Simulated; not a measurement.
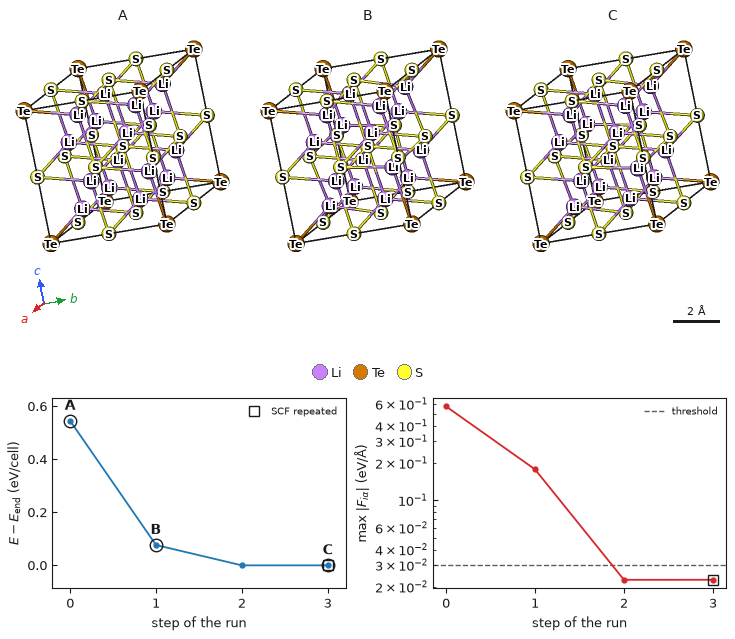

Frames of a relaxation of a defect cell of composition Li₁₆TeS₇, marked on the history of the run. A ball-and-stick model of the cell of the calculation, seen slightly off an axis.

Computed with DFT, PBE, plane-wave PAW, default files, scalar-relativistic. (plane-wave cutoff 420 eV; k-point mesh 3 × 3 × 3; occupations fermi dirac; smearing width 0.01 eV; no spin polarisation; atoms relaxed in a fixed cell; force threshold 0.03 eV/Å; at most 40 steps)

Describe the path.

The largest moves, 0.14 Å, are those of Li atoms. S and Te stay in place. The cell stays as it was. Some distances before and after: Li–Te 2.455 → 2.593 Å, Li–S 2.455 → 2.413 Å, Li–S 2.455 → 2.436 Å, Li–S 2.455 → 2.462 Å. Bond angles that change, for instance: Te–Li–S 109.5° → 106.4°, S–Li–S 109.5° → 112.4°. Over 2 accepted moves (3 points after the start) the energy falls by 0.545 eV per cell of the calculation. The largest force component goes from 0.57 to 0.023 eV/Å. 1 step only repeated the SCF at the same geometry. From step 0 to 1: Li atoms move most (0.19 Å), energy −0.468 eV per cell of the calculation. From step 1 to 3: Li atoms move most (0.06 Å), energy −76.7 meV per cell of the calculation.

```tsv
step	E − E(0), meV/atom	largest force component, eV/Å	note
0	0.00	0.5738	
1	-19.52	0.1778	
2	-22.71	0.0228	
3	-22.71	0.0228	same geometry, SCF repeated
```

Limits of the set-up: the periodic images lie only 8.0 Å apart, so the values are limited by the cell's size.

Run time: the run behind this (24 atoms in its input) took 41 s of wall time on one thread of Arm Neoverse V1. Command: `dft run input.yaml --threads 1 --pin off --max-ram 2560MiB --backend cpu --events-out ev --progress --plain --runs-dir out`. The host was shared, and the program was a development build.
